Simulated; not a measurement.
Read the following structure.

```yaml
crystal:
  lattice:
    - [4.21635, 0.00000, 0.00000]
    - [0.00000, 4.21635, 0.00000]
    - [0.00000, 0.00000, 4.21635]
  atoms:
    - { symbol: Ni, position: [0.00000, 0.00000, 0.00000] }
    - { symbol: O, position: [0.50000, 0.00000, 0.00000] }
    - { symbol: Ni, position: [0.00000, 0.50000, 0.50000] }
    - { symbol: O, position: [0.50000, 0.50000, 0.50000] }
    - { symbol: Ni, position: [0.50000, 0.00000, 0.50000] }
    - { symbol: O, position: [0.00000, 0.00000, 0.50000] }
    - { symbol: Ni, position: [0.50000, 0.50000, 0.00000] }
    - { symbol: O, position: [0.00000, 0.50000, 0.00000] }
```

Question: Give a crystallographic description of this input.

Answer: Its composition is NiO. The structure has Fm-3m (No. 225) symmetry and a face-centred cubic lattice. Among the common structure types it is rock salt (NaCl type). The cell comprises 4 formula units: 4 Ni, 4 O. The polyhedra are NiO6 octahedra; they share corners and edges. The coordination shell of Ni holds six O in an octahedral arrangement at 2.11 Å. About every O there are six Ni in an octahedral arrangement at 2.11 Å. The bonds build a three-dimensional framework.

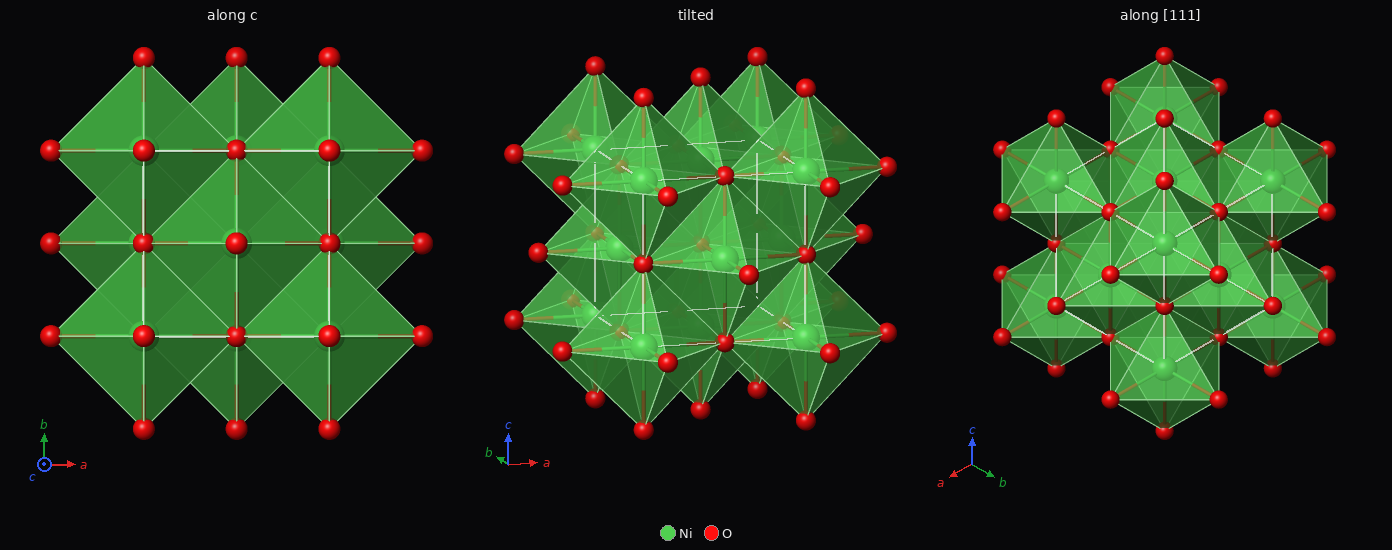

View along the c axis, slightly off an axis and along [111], drawn as a polyhedral model. Atoms at the boundary of the conventional unit cell (the box) are drawn once for each face, edge or corner they touch. Some atoms of the next cells are drawn as well.

The structure was taken from a structure based on an entry of the Crystallography Open Database. Earlier steps of the study may have refined or changed the cell and positions. The program was used for an electronic-structure calculation on it.

Timing: a run of the PBE single point behind this (6 atoms in its input) took 95 s on 2 threads of Intel Xeon 6975P-C (Granite Rapids), with a peak memory of 2.4 GiB. The command was `dft run input.yaml --threads 2 --pin off --max-ram 5120MiB --backend cpu --events-out ev --progress --plain --runs-dir out`. The host was shared, so the time is rough. The program was a development build.
